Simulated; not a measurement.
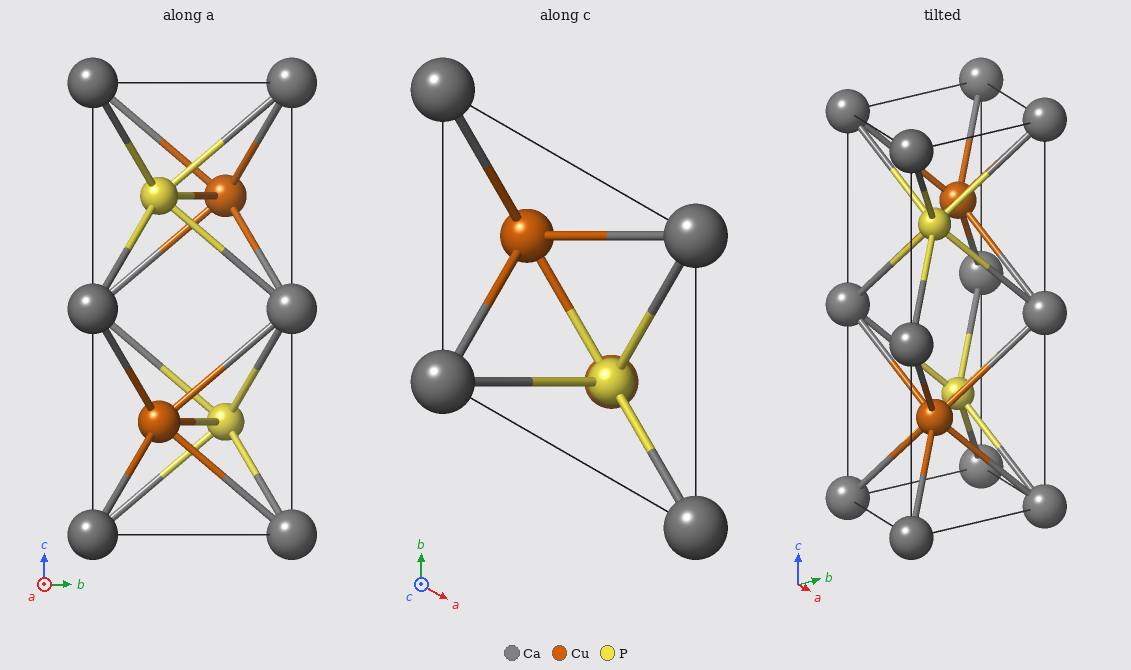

A ball-and-stick picture of a crystal structure, seen along the a axis, along the c axis and slightly off an axis. The conventional unit cell is drawn as a box.

Connected in the drawing: Ca–Cu up to 3.50 Å, Ca–P up to 3.68 Å, Cu–P up to 2.92 Å (cut-off distances).

Which compound is drawn?

CaCuP. The cell holds 2 Ca, 2 Cu, 2 P, counting shared atoms by their share.

Give the space group.

P6_3/mmc (No. 194), with Ca on 2a, Cu on 2d and P on 2c.

Which textbook structure type do you recognise?

ZrBeSi type.

Starting structure: a structure listed in the Materials Project. Earlier steps of the study may have refined or changed the cell and positions. It was run through an electronic-structure code as a DFT input.

Cost: the PBE single point behind this (6 atoms in its input) took 7.2 s of wall time on one thread of Arm Neoverse N1, with a peak memory of 0.43 GiB. The host was shared, so the time is rough. The program was a development build.
